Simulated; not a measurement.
# Run report: Ge2Sb2Te5, geometry relaxation (part 2 of 2)

The same run, continued: Ge2Sb2Te5 (P-3m1, 9 atoms in the cell); DFT PBEsol, scalar-relativistic, plane waves, PAW; cutoff 420 eV, 12×12×2 k-mesh, Gaussian smearing of 0.1 eV. The structure derives from a Materials Project entry. The run did not end well. It belongs to a series of runs on one base structure; here: volume × 1.10, shape and atoms relaxed.

Geometry of the input (Å; fractional positions):
```
4.2780  0.0000  0.0000
-2.1390  3.7049  0.0000
0.0000  0.0000  18.1517
Ge 0.0000  0.0000  0.3289
Ge 0.0000  0.0000  0.6711
Sb 0.3333  0.6667  0.1123
Sb 0.6667  0.3333  0.8877
Te 0.0000  0.0000  0.0000
Te 0.3333  0.6667  0.7903
Te 0.6667  0.3333  0.2097
Te 0.3333  0.6667  0.4076
Te 0.6667  0.3333  0.5924
```

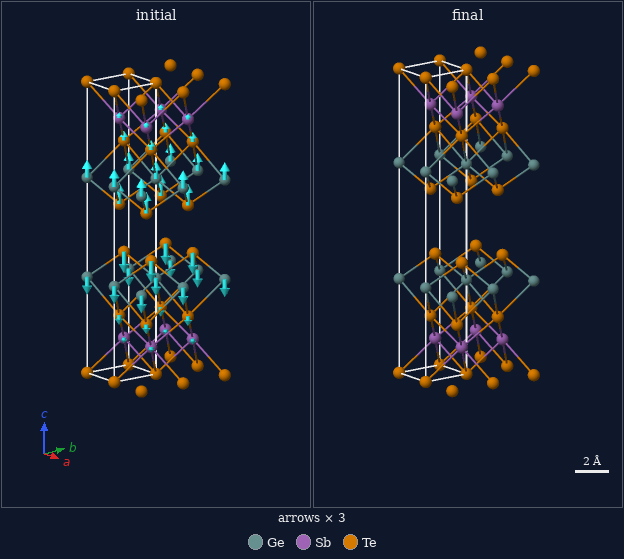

Fig. 1: Before (left) and after (right) the relaxation, at one scale (ball-and-stick view of the cell of the calculation, repeated 2 × 2 × 1, seen slightly off an axis). The teal arrows give the displacements (without the part carried along by the change of the cell), magnified 3 times. The run was cut off at its time limit before it had confirmed the relaxation, so the last structure need not be the relaxed one. The energy falls by 9.6 meV per atom in 4 geometry steps. The largest force component goes from 0.21 to 0.016 eV/Å. Pressure: −2.90 GPa at the start and −0.45 GPa at the end. The largest moves relative to the cell, 0.45 Å, are those of Te8 and Te9. Largest moves by element: Te 0.45 Å, Ge 0.37 Å, Sb 0.11 Å. The drawn cell changes at constant volume: a = b 4.278 → 4.184 Å (−2.2 %), c 18.152 → 18.973 Å (+4.5 %). Among the contacts that change: Ge1–Te7 3.284 → 3.196 Å, Sb3–Te5 3.203 → 3.147 Å, Ge1–Te8 2.853 → 2.799 Å, Sb3–Te7 3.037 → 2.990 Å. The space group stays P-3m1 (No. 164). (Atoms are counted from 1 in the order of the input.)

```
preconditioner: auto → LDOS  [insulator: Δε(μ)=0.144 eV  Ē_g=8.337 eV  σ=0.100 eV  W_gap=0.61  n_scr=80 (ndim 8)  ℏωp=15.2 eV  f_vac=0.092  D(μ)=0.25/eV (n_scr^D=2)  ε∞_Penn≈4.3  β→1.0]
Step cancelled. What follows is not a result of the run: it is the report of the last solve that finished, which converged after 7 SCF iterations.
Free energy (F): -55831.404340 eV
Harris-Foulkes:  -55831.404340 eV  (|F-HF|=1.67e-8)
Internal energy: -55831.403086 eV  (E = F + TS)
E sigma→0 (E₀):  -55831.403713 eV
Entropy (-TS):   -0.001254 eV (-0.139 meV/atom)
Fermi energy:    8.438202 eV
--- Per-component energies (eV) ---
  E_band       = -2053.811384
  E_kinetic    = 1537.265652
  E_local      = -18294.072873  (includes V_loc(G=0)·N_el)
  E_nonlocal   = 19.694197
  E_hartree    = 9510.580903
  E_xc         = -1041.268806
  E_vxc        = -842.330938  (∫ρ·V_xc dr)
  E_paw        = -35870.006209  (= ΣΔE_a)
  E_vpaw       = -3495.520632  (= ΣTr[D̂ρ^β])
  E_aug_tail   = -0.000180  (compensation charges beyond the density's cutoff)
  E_ewald      = -11697.969433
  E_core_change = 4.373662  (= ΣΔE_core)
  E_smearing   = -0.001254  (= −TS)
  E_closure    = 0.000000  (closes the sum)
  Σ components = -55831.404340   (vs F -55831.404340, Δ=0.00e0)
--- Forces (eV/Å), atoms counted from 1 ---
  atom   1  Ge     0.00000000    -0.00000000    -0.00351097
  atom   2  Ge    -0.00000000     0.00000000     0.00351097
  atom   3  Sb     0.00000000    -0.00000000     0.01633263
  atom   4  Sb    -0.00000000     0.00000000    -0.01633263
  atom   5  Te     0.00000000     0.00000000     0.00000000
  atom   6  Te     0.00000000    -0.00000000    -0.00123822
  atom   7  Te    -0.00000000     0.00000000     0.00123822
  atom   8  Te    -0.00000000     0.00000000    -0.00932111
  atom   9  Te     0.00000000     0.00000000     0.00932111
  max |Σ_I F_I| component: 1.73e-17 eV/Å
--- Stress (GPa, compression-positive) ---
       -0.453587      -0.000000      -0.000000
       -0.000000      -0.453587       0.000000
       -0.000000       0.000000      -0.515271
  P = ⅓ Tr σ = -0.4741 GPa (-4.741 kbar)
--- Band table (eV; the first three rows and the last of 38) ---
  k-point 0: bands = ["-28.9280", "-28.9280", "-28.9280", "-28.9280", "-28.9279", "-28.9279", "-28.9220", "-28.9220", "-28.9220", "-28.9220", "-28.7043", "-28.6929", "-28.6929", "-28.6531", "-28.6531", "-28.3467", "-28.3467", "-28.3467", "-28.3467", "-28.3020", "-28.3020", "-28.3020", "-28.3020", "-28.2862", "-28.2862", "-21.3261", "-21.3257", "-21.3250", "-21.3250", "-21.3242", "-21.3242", "-21.3210", "-21.3210", "-21.3207", "-21.3207", "-16.3429", "-16.3429", "-16.3429", "-16.3429", "-16.3280", "-16.3280", "-16.3280", "-16.3280", "-16.3222", "-16.3222", "-5.2617", "-4.8920", "-4.1574", "-3.8282", "-3.4650", "-1.0142", "0.3145", "1.8971", "2.2362", "5.4780", "6.2110", "6.2110", "6.3545", "6.3545", "6.5436", "6.8779", "6.8779", "7.0198", "7.0198", "7.0896", "7.0896", "7.4275", "7.5076", "8.1324", "8.4692", "8.6080", "8.6080", "9.4888", "9.4888", "9.6695", "10.4447", "10.5669", "10.5669", "10.7944", "10.8116", "10.8116", "12.2897", "13.4610"]
  k-point 1: bands = ["-28.9280", "-28.9280", "-28.9280", "-28.9280", "-28.9279", "-28.9279", "-28.9220", "-28.9220", "-28.9220", "-28.9220", "-28.7043", "-28.6929", "-28.6929", "-28.6531", "-28.6531", "-28.3467", "-28.3467", "-28.3467", "-28.3467", "-28.3020", "-28.3020", "-28.3020", "-28.3020", "-28.2862", "-28.2862", "-21.3261", "-21.3257", "-21.3250", "-21.3250", "-21.3242", "-21.3242", "-21.3210", "-21.3210", "-21.3207", "-21.3207", "-16.3429", "-16.3429", "-16.3429", "-16.3429", "-16.3280", "-16.3280", "-16.3280", "-16.3280", "-16.3222", "-16.3222", "-5.2614", "-4.8938", "-4.1420", "-3.8557", "-3.4499", "-1.0232", "0.3393", "1.7982", "2.3279", "5.4229", "6.2110", "6.2110", "6.3545", "6.3545", "6.7057", "6.8756", "6.8756", "7.0312", "7.0312", "7.0800", "7.0800", "7.1378", "7.7210", "8.0825", "8.4782", "8.6104", "8.6104", "9.4822", "9.4822", "9.6706", "10.4413", "10.5973", "10.5973", "10.7847", "10.7847", "10.7964", "12.3050", "13.1247"]
  k-point 2: bands = ["-28.9280", "-28.9280", "-28.9280", "-28.9279", "-28.9279", "-28.9279", "-28.9220", "-28.9220", "-28.9219", "-28.9219", "-28.7042", "-28.6929", "-28.6929", "-28.6531", "-28.6530", "-28.3467", "-28.3467", "-28.3465", "-28.3465", "-28.3021", "-28.3020", "-28.3020", "-28.3020", "-28.2861", "-28.2861", "-21.3259", "-21.3255", "-21.3252", "-21.3248", "-21.3244", "-21.3240", "-21.3210", "-21.3208", "-21.3207", "-21.3205", "-16.3431", "-16.3431", "-16.3427", "-16.3427", "-16.3281", "-16.3281", "-16.3280", "-16.3280", "-16.3221", "-16.3221", "-5.1950", "-4.8283", "-4.0982", "-3.7702", "-3.4204", "-0.9908", "0.2979", "1.8393", "2.1028", "5.2231", "5.6641", "5.8532", "5.9604", "6.2035", "6.2974", "6.3486", "6.6088", "6.7877", "6.9457", "7.0623", "7.1205", "7.5747", "8.0122", "8.1711", "8.7016", "8.7277", "8.9364", "9.4035", "9.6086", "10.0344", "10.4458", "10.6038", "10.7341", "10.9269", "10.9926", "11.1274", "12.3804", "12.9945"]
  k-point 37: bands = ["-28.9284", "-28.9284", "-28.9283", "-28.9283", "-28.9267", "-28.9267", "-28.9208", "-28.9208", "-28.9207", "-28.9207", "-28.7031", "-28.6934", "-28.6934", "-28.6518", "-28.6518", "-28.3455", "-28.3455", "-28.3452", "-28.3452", "-28.3026", "-28.3025", "-28.3025", "-28.3025", "-28.2848", "-28.2848", "-21.3274", "-21.3274", "-21.3268", "-21.3255", "-21.3223", "-21.3223", "-21.3185", "-21.3185", "-21.3184", "-21.3183", "-16.3442", "-16.3442", "-16.3412", "-16.3412", "-16.3292", "-16.3292", "-16.3291", "-16.3291", "-16.3200", "-16.3200", "-3.1031", "-3.1031", "-2.9210", "-2.4264", "-2.4264", "-1.5284", "-1.5284", "-0.1327", "-0.1255", "2.8709", "3.1214", "3.1214", "3.6937", "3.7941", "3.7941", "4.8794", "4.8794", "5.0375", "5.7780", "5.7780", "6.4441", "6.9498", "6.9498", "7.2871", "9.3620", "9.3620", "9.5059", "10.7666", "10.7666", "10.8674", "12.3512", "12.3512", "12.5621", "12.8799", "12.8799", "12.9922", "13.9541", "13.9541"]
End of that report.
Error: SIGTERM received: cancelled by the caller after 1 completed SCF iterations
```

Trajectory as extended XYZ (Å, eV, eV/Å), 5 frames, from step=1 to step=5:
```
9
Lattice="4.2780 0.0000 0.0000 -2.1390 3.7049 0.0000 0.0000 0.0000 18.1517" Properties=species:S:1:pos:R:3:forces:R:3 step=1 energy=-55831.31825 pressure_GPa=-2.90
Ge    0.0000    0.0000    5.9707    0.0000   0.0000   0.1414
Ge    0.0000    0.0000   12.1810    0.0000   0.0000  -0.1414
Sb    0.0000    2.4699    2.0385    0.0000   0.0000   0.0828
Sb    2.1390    1.2350   16.1132    0.0000   0.0000  -0.0828
Te    0.0000    0.0000    0.0000    0.0000   0.0000   0.0000
Te    0.0000    2.4699   14.3457    0.0000   0.0000   0.2064
Te    2.1390    1.2350    3.8061    0.0000   0.0000  -0.2064
Te    0.0000    2.4699    7.3984    0.0000   0.0000  -0.2078
Te    2.1390    1.2350   10.7533    0.0000   0.0000   0.2078
9
Lattice="4.2705 0.0000 0.0000 -2.1352 3.6983 0.0000 0.0000 0.0000 18.2160" Properties=species:S:1:pos:R:3:forces:R:3 step=2 energy=-55831.34892 pressure_GPa=-1.47
Ge    0.0000    0.0000    5.8681    0.0000   0.0000  -0.1490
Ge    0.0000    0.0000   12.3480    0.0000   0.0000   0.1490
Sb    0.0000    2.4655    2.0041    0.0000   0.0000  -0.2086
Sb    2.1352    1.2328   16.2119    0.0000   0.0000   0.2086
Te    0.0000    0.0000    0.0000    0.0000   0.0000   0.0000
Te    0.0000    2.4655   14.5267    0.0000   0.0000  -0.2255
Te    2.1352    1.2328    3.6893    0.0000   0.0000   0.2255
Te    0.0000    2.4655    7.2332    0.0000   0.0000   0.0917
Te    2.1352    1.2328   10.9828    0.0000   0.0000  -0.0917
9
Lattice="4.2447 0.0000 0.0000 -2.1224 3.6760 0.0000 0.0000 0.0000 18.4375" Properties=species:S:1:pos:R:3:forces:R:3 step=3 energy=-55831.37639 pressure_GPa=-1.42
Ge    0.0000    0.0000    5.8989    0.0000   0.0000  -0.0757
Ge    0.0000    0.0000   12.5386    0.0000   0.0000   0.0757
Sb    0.0000    2.4507    2.0075    0.0000   0.0000  -0.0694
Sb    2.1224    1.2253   16.4300    0.0000   0.0000   0.0694
Te    0.0000    0.0000    0.0000    0.0000   0.0000   0.0000
Te    0.0000    2.4507   14.7083    0.0000   0.0000  -0.1034
Te    2.1224    1.2253    3.7292    0.0000   0.0000   0.1034
Te    0.0000    2.4507    7.2893    0.0000   0.0000   0.0054
Te    2.1224    1.2253   11.1482    0.0000   0.0000  -0.0054
9
Lattice="4.1799 0.0000 0.0000 -2.0899 3.6199 0.0000 0.0000 0.0000 19.0141" Properties=species:S:1:pos:R:3:forces:R:3 step=4 energy=-55831.40192 pressure_GPa=-0.52
Ge    0.0000    0.0000    5.8978    0.0000   0.0000  -0.0050
Ge    0.0000    0.0000   13.1163    0.0000   0.0000   0.0050
Sb    0.0000    2.4132    2.0120    0.0000   0.0000   0.0936
Sb    2.0899    1.2066   17.0021    0.0000   0.0000  -0.0936
Te    0.0000    0.0000    0.0000    0.0000   0.0000   0.0000
Te    0.0000    2.4132   15.2297    0.0000   0.0000   0.0316
Te    2.0899    1.2066    3.7844    0.0000   0.0000  -0.0316
Te    0.0000    2.4132    7.3175    0.0000   0.0000  -0.0352
Te    2.0899    1.2066   11.6967    0.0000   0.0000   0.0352
9
Lattice="4.1844 0.0000 0.0000 -2.0922 3.6238 0.0000 0.0000 0.0000 18.9733" Properties=species:S:1:pos:R:3:forces:R:3 step=5 energy=-55831.40434 pressure_GPa=-0.45
Ge    0.0000    0.0000    5.8700    0.0000   0.0000  -0.0035
Ge    0.0000    0.0000   13.1033    0.0000   0.0000   0.0035
Sb    0.0000    2.4158    2.0160    0.0000   0.0000   0.0163
Sb    2.0922    1.2079   16.9573    0.0000   0.0000  -0.0163
Te    0.0000    0.0000    0.0000    0.0000   0.0000   0.0000
Te    0.0000    2.4158   15.1961    0.0000   0.0000  -0.0012
Te    2.0922    1.2079    3.7772    0.0000   0.0000   0.0012
Te    0.0000    2.4158    7.2840    0.0000   0.0000  -0.0093
Te    2.0922    1.2079   11.6894    0.0000   0.0000   0.0093
```

What the run reported:

| quantity | value |
| --- | --- |
| outcome | stopped at the time limit |
| space group (tolerance 0.01 Å) | P-3m1 (164) |
| final cell | a = 4.184 Å, b = 4.184 Å, c = 18.973 Å, α = 90.00°, β = 90.00°, γ = 120.00° |
| wall time | 4.6 min (CPU time 8.9 min) |
| peak memory | 1.1 GiB |

The run was cut off by its time limit, so the output is incomplete.
